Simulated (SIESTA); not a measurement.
## Energy of ZrS2 along an even scaling of the cell

System: ZrS2 (P-3m1, 3 atoms in the cell).
Method: Kohn-Sham DFT of a periodic cell, PBEsol, PseudoDojo 0.4 standard, converted to PSML, no spin polarisation (SIESTA 5.4.2).

The 7 runs differ only in the geometry, by an even scaling of the cell at fixed fractional positions. The structure derives from a Materials Project entry.

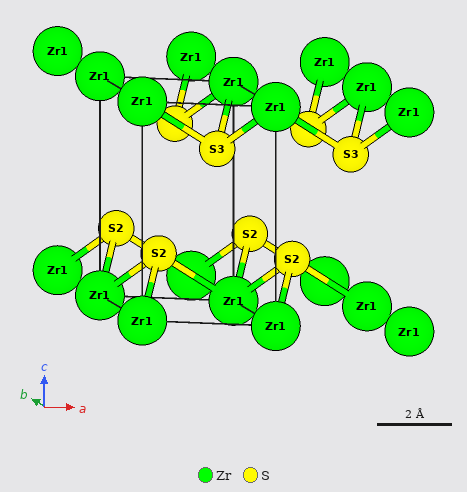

Figure 1. The structure of run 4 (ball-and-stick view of the cell of the calculation, repeated 2 × 2 × 1, seen slightly off an axis; atoms are numbered from 1 in the order of the input). An atom can appear more than once, as a periodic image.

## Input of run 4
```
SystemName                      ZrS2
SystemLabel                     ZrS2
NumberOfSpecies                 2
NumberOfAtoms                   3
%block ChemicalSpeciesLabel
  1  40 Zr
  2  16 S
%endblock ChemicalSpeciesLabel

LatticeConstant                 1.0 Ang
%block LatticeVectors
     3.6913825498     0.0000000000     0.0000000000
    -1.8456912749     3.1968310632     0.0000000000
     0.0000000000     0.0000000000     6.0410770100
%endblock LatticeVectors
AtomicCoordinatesFormat         Fractional
%block AtomicCoordinatesAndAtomicSpecies
     0.0000000000     0.0000000000     0.0000000000  1  Zr
     0.3333333333     0.6666666667     0.2379099700  2  S
     0.6666666667     0.3333333333     0.7620900300  2  S
%endblock AtomicCoordinatesAndAtomicSpecies

%block kgrid.MonkhorstPack
    8   0   0  0.0
    0   8   0  0.0
    0   0   5  0.0
%endblock kgrid.MonkhorstPack
XC.Functional                   GGA
XC.Authors                      PBEsol
PAO.BasisSize                   DZP
PAO.EnergyShift                 0.003 Ry
Mesh.Cutoff                     800 Ry
OccupationFunction              FD
ElectronicTemperature           0.05 eV
MaxSCFIterations                120
SCF.MustConverge                false
SCF.Mixer.Method                Pulay
SCF.Mixer.Weight                0.25
SCF.Mixer.History               8
SCF.DM.Tolerance                5.0e-05
SCF.H.Tolerance                 1.0e-03 eV
WriteForces                     true
Charge.Mulliken                 end
Charge.Hirshfeld                end
Charge.Voronoi                  end
SaveRho                         true
SaveElectrostaticPotential      true
%block PAO.Basis
  Zr 5
  n=4 0 2
    3.497 0.000
  n=5 0 2
    8.986 0.000
  n=4 1 2
    4.065 0.000
  n=5 1 1
    8.986
  n=4 2 2
    7.326 0.000
%endblock PAO.Basis
```

Command:
```bash
siesta ZrS2.fdf > ZrS2.out 2>&1
```

Run 6 has the same physical settings and fractional positions; its lattice vectors (Å) are:
```
   3.739959    0.000000    0.000000
  -1.869979    3.238899    0.000000
   0.000000    0.000000    6.120574
```

## Results, with one run withheld

```tsv
run	volume per atom (Å³)	free energy per atom, from the lowest run given (meV)	pressure (GPa)	gap on the mesh (eV)
1	22.337	14.10	4.61	0.79
2	22.813	3.86	2.35	0.81
3	23.288	0.00	0.30	0.83
4	23.763	1.90	−1.54	0.84
5	24.238	9.01	−3.21	0.86
6	24.714	?	?	?
7	25.189	36.86	−6.07	0.88
```

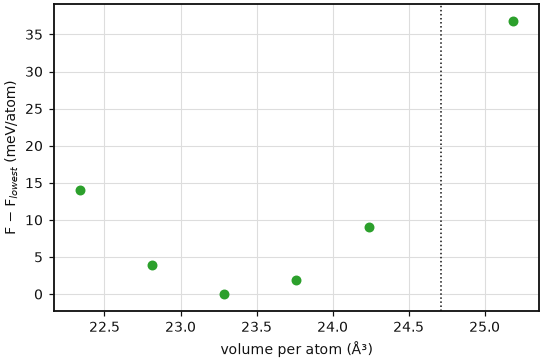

Figure 2. Free energy per atom of the runs given; the dotted line marks run 6.

What should run 6 give?

A cubic polynomial in V^(−2/3) (the Birch–Murnaghan form), fitted to the 6 runs given, misses them by at most 0.01 meV per atom. With x = V^(−2/3) − 0.12163 Å⁻², it reads F = 0.49898 − 1520.4 x + 1.0278e+06 x² + 83648 x³ (meV per atom). At run 6 it gives 20.82 meV per atom, and the run itself gives 20.82. The slope of the fit gives a pressure −dF/dV of −4.72 GPa there, and the run prints −4.72 GPa. The fit has its minimum at 23.361 Å³ per atom, where V d²F/dV² gives 93.8 GPa. Cell shape and fractional positions are held, so this is the stiffness under even scaling; the relaxed bulk modulus wasn't computed and can be far lower in a crystal of layers, chains or molecules like this one. The gap on the mesh goes, without turning, from 0.79 eV in run 1 to 0.88 eV in run 7; run 6 has 0.87 eV. These are gaps of this functional on this mesh, which can miss the band edges; they aren't the measured gap.

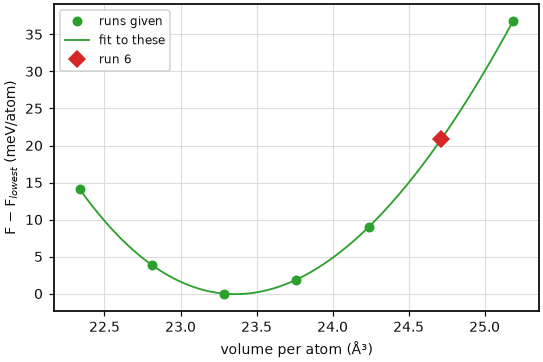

Figure 3. The fit and the withheld run.

## Some lines of the output (run 6)
```
[...]
outcell: Cell volume (Ang**3)        :     74.1407
stepf: Fermi-Dirac step function
siesta: Etot    =     -1978.245561
siesta: FreeEng =     -1978.245561
        iscf     Eharris(eV)        E_KS(eV)     FreeEng(eV)     dDmax    Ef(eV) dHmax(eV)
siesta: E_KS(eV) =            -1980.2674
siesta: E_KS - E_eggbox =     -1980.2674
siesta: Etot    =     -1980.267409
siesta: FreeEng =     -1980.267418
siesta:         Fermi =      -5.829194
siesta: Cell volume =         74.140661 Ang**3
    Orbital volume contribution        =           2.970131 eV
```

Notes: Points of doubt noted for this run: mulliken charges of long orbitals. With a small basis of atomic orbitals these values can differ much from converged plane-wave results.

Time and hardware: 7 timed runs behind this (PBEsol single point; inputs of 3 atoms) took 63 to 96 s of wall time each (median 66 s), on one thread of Intel Xeon Platinum 8488C (Sapphire Rapids). The hosts were shared, so the times are rough.
